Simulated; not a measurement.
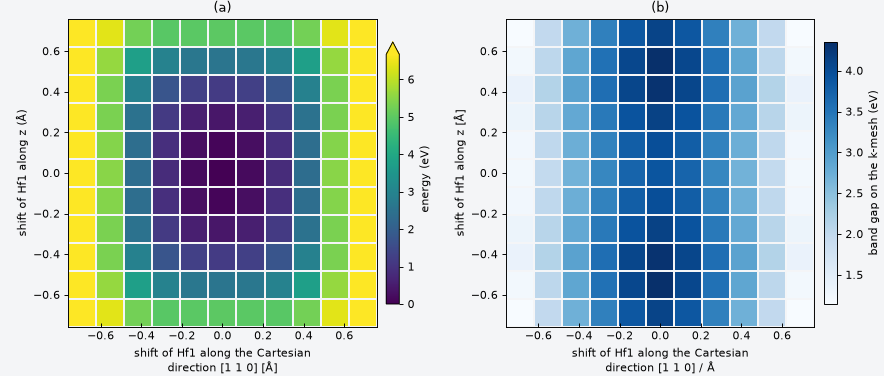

HfO₂ (P4_2/mnm, No. 136; 6 atoms in the cell). One atom moved over a plane, all else fixed (x along [1 0 0], y along [0 1 0], z along [0 0 1] of the conventional cell). First axis: shift of Hf1 along the Cartesian direction [1 1 0]. Second axis: shift of Hf1 along z. Nothing is relaxed (all other atoms fixed). The grid has 11 × 11 points; 36 points were computed and 85 follow by symmetry. Points are written as (first, second). All energies are given in eV per cell relative to the lowest grid point. These are results of an electronic-structure code, DFT PBEsol, scalar-relativistic, plane waves, PAW, not measurements. Settings: cutoff 420 eV, k-mesh 6×6×8 in the order of the run's cell vectors, gaussian smearing 0.05 eV, no spin polarisation.

Panel (a) is the energy; panel (b) is the computed band gap on the k-mesh, in eV.

The picture shows one coloured cell a grid point, one colour for all values above the top of the scale.

How does the band gap on the k-mesh vary over the map, and what is it at the lowest grid point?

It runs from 1.14 eV at (−0.690 Å, −0.690 Å) to 4.35 eV at (0.000 Å, −0.552 Å). At the lowest grid point, (0.000 Å, 0.000 Å), it is 3.89 eV.

```csv
"second ↓, first →",−0.690,−0.552,−0.414,−0.276,−0.138,0.000,0.138,0.276,0.414,0.552,0.690
0.690,1.14,1.99,2.72,3.37,3.88,4.10,3.88,3.37,2.72,1.99,1.14
0.552,1.23,2.04,2.86,3.55,4.07,4.35,4.07,3.55,2.86,2.04,1.23
0.414,1.36,2.14,2.91,3.58,4.09,4.31,4.09,3.58,2.91,2.14,1.36
0.276,1.33,2.08,2.83,3.46,3.92,4.13,3.92,3.46,2.83,2.08,1.33
0.138,1.25,2.01,2.74,3.35,3.79,3.99,3.79,3.35,2.74,2.01,1.25
0.000,1.22,1.98,2.70,3.29,3.70,3.89,3.70,3.29,2.70,1.98,1.22
−0.138,1.25,2.01,2.74,3.35,3.79,3.99,3.79,3.35,2.74,2.01,1.25
−0.276,1.33,2.08,2.83,3.46,3.92,4.13,3.92,3.46,2.83,2.08,1.33
−0.414,1.36,2.14,2.91,3.58,4.09,4.31,4.09,3.58,2.91,2.14,1.36
−0.552,1.23,2.04,2.86,3.55,4.07,4.35,4.07,3.55,2.86,2.04,1.23
−0.690,1.14,1.99,2.72,3.37,3.88,4.10,3.88,3.37,2.72,1.99,1.14
```

PAW datasets: the set soft_1.

The run behind this (6 atoms in its input) took 8.3 min on 2 threads of Intel Xeon Platinum 8488C (Sapphire Rapids). Command: `dft run input.yaml --threads 2 --pin off --max-ram 4096MiB --backend cpu --events-out ev --progress --plain --runs-dir out`. The host was shared, and the program was a development build.
